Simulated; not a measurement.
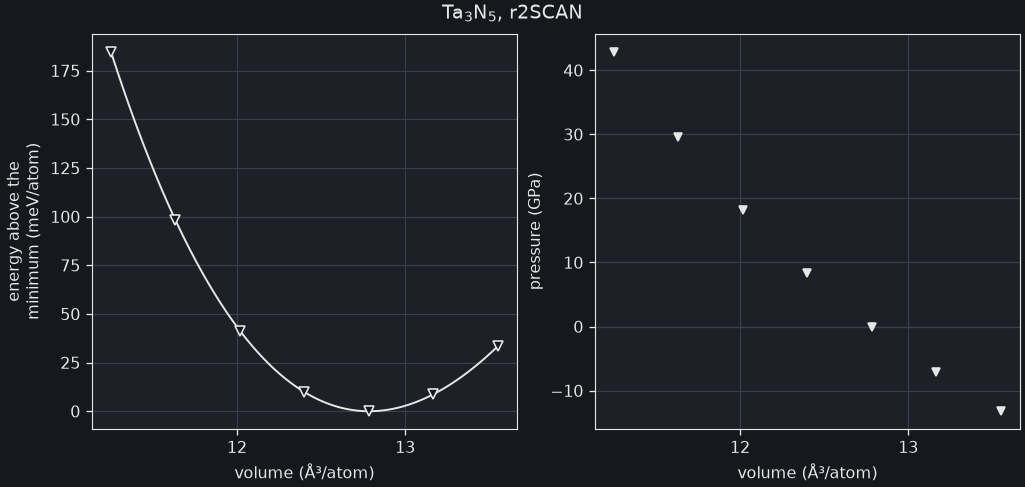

The plot gives the computed energy above the minimum and pressure against volume for Ta₃N₅, space group Cmcm (No. 63).

Cell as given: a = 5.484 Å, b = 5.484 Å, c = 10.296 Å, α = 90.00°, β = 90.00°, γ = 138.65°; 16 atoms.

Calculation: third-order Birch-Murnaghan fit to density functional energies at scaled volumes of the given relaxed cell, shape and atoms relaxed at each volume (as far as symmetry leaves them free); energies count from the fitted minimum; plane waves with PAW datasets, Γ-centred k mesh. Level: r2SCAN, no spin polarisation.

```json
{"setting": "wave cutoff", "value": "500 eV"}
{"setting": "k mesh", "value": "8×8×4"}
{"setting": "occupations", "value": "Gaussian"}
{"setting": "smearing width", "value": "0.02 eV"}
```

> What equilibrium volume and bulk modulus follow from the curve?

A third-order Birch–Murnaghan fit gives V0 = 12.79 Å³/atom, B0 = 258 GPa and B′ = 4.1.

> Read off the course of the pressure.

It falls from 42.92 GPa at volume 11.251 Å³/atom to −13.22 GPa at 13.552 Å³/atom, and changes sign near 12.79 Å³/atom.

Wall times with 16 atoms in the input, where recorded: r2SCAN fixed-volume relaxation (6 runs), 3.7 to 5.1 min each; r2SCAN cell relaxation, 5.5 min. They ran on 4 threads of Intel Xeon at 2.7 GHz. Each time covers all that its run computed. The hosts were shared with other jobs. The program was a development build.
